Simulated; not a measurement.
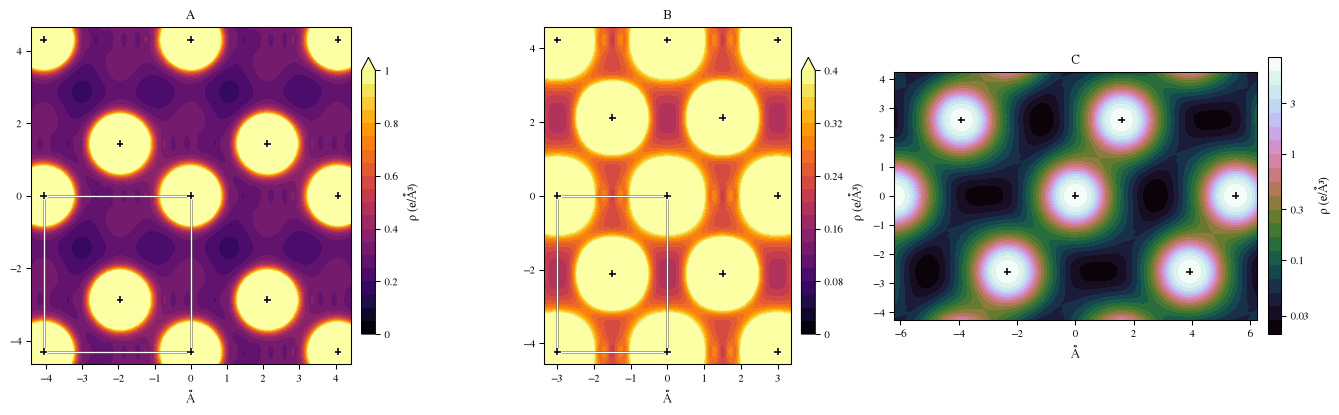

The valence electron density of 3 systems, each on a plane through atoms (crosses mark nuclei in the plane).

Computed with Kohn-Sham DFT of a periodic cell, PBE, built-in PAW.

System 1: Bi, the (110) plane of the conventional cell. Space group R-3m; computed pressure about 3 GPa in this cell.

```yaml
crystal:
  lattice:
    - [4.50456, 0.00000, 0.00000]
    - [-2.25228, 3.90107, 0.00000]
    - [0.00000, 0.00000, 11.73471]
  atoms:
    - { symbol: Bi, position: [0.66667, 0.33333, 0.09933] }
    - { symbol: Bi, position: [0.33333, 0.66667, 0.43267] }
    - { symbol: Bi, position: [0.00000, 0.00000, 0.76600] }
    - { symbol: Bi, position: [0.00000, 0.00000, 0.23400] }
    - { symbol: Bi, position: [0.66667, 0.33333, 0.56733] }
    - { symbol: Bi, position: [0.33333, 0.66667, 0.90067] }
```

System 2: TiCo, the (011̄) plane of the conventional cell. Space group Pm-3m; a cell that goes back to a database of computed crystals (as listed there, or changed since), not necessarily the ambient phase; spin-polarised.

```cif
data_structure
_symmetry_space_group_name_H-M 'P 1'
_symmetry_Int_Tables_number 1
_cell_length_a 2.9861
_cell_length_b 2.9861
_cell_length_c 2.9861
_cell_angle_alpha 90.000
_cell_angle_beta 90.000
_cell_angle_gamma 90.000
_cell_volume 26.63
loop_
_atom_site_label
_atom_site_type_symbol
_atom_site_fract_x
_atom_site_fract_y
_atom_site_fract_z
_atom_site_occupancy
Co1 Co 0.50000 0.50000 0.50000 1
Ti1 Ti 0.00000 0.00000 0.00000 1
```

System 3: Co, the (110) plane of the conventional cell. Space group P-3m1; a cell that goes back to a database of computed crystals (as listed there, or changed since), not necessarily the ambient phase; not relaxed (largest force 0.5 eV/Å); computed pressure about 8 GPa in this cell; spin-polarised.

```
Co
1.0
     2.48736    0.00000    0.00000
    -1.24368    2.15412    0.00000
     0.00000    0.00000    4.06329
Co
2
Direct
  0.33333 0.66667 0.74014
  0.66667 0.33333 0.25986
```

### Match each panel to its system.

Panel A is system 3, Co: the plane holds Co. Co–Co (2.42 Å): ρ at the midpoint is about 0.38 e/Å³. Panel B is system 2, TiCo: the plane holds Co and Ti. Ti–Co (2.59 Å): ρ at the midpoint is about 0.29 e/Å³. Panel C is system 1, Bi: the plane holds Bi. Bi–Bi (3.04 Å): ρ at the midpoint is about 0.3 e/Å³.

Timing: 3 timed runs behind this (PBE single point; inputs of 2 atoms) needed 1.9 to 3.8 s of wall time each, on 2 threads of Arm Neoverse V1 or Arm Neoverse V2. Launch command: `dft run input.yaml --threads 2 --pin off --max-ram 5632MiB --backend cpu --events-out ev --progress --plain --runs-dir out`. The hosts were shared with other jobs. The program was a development build.
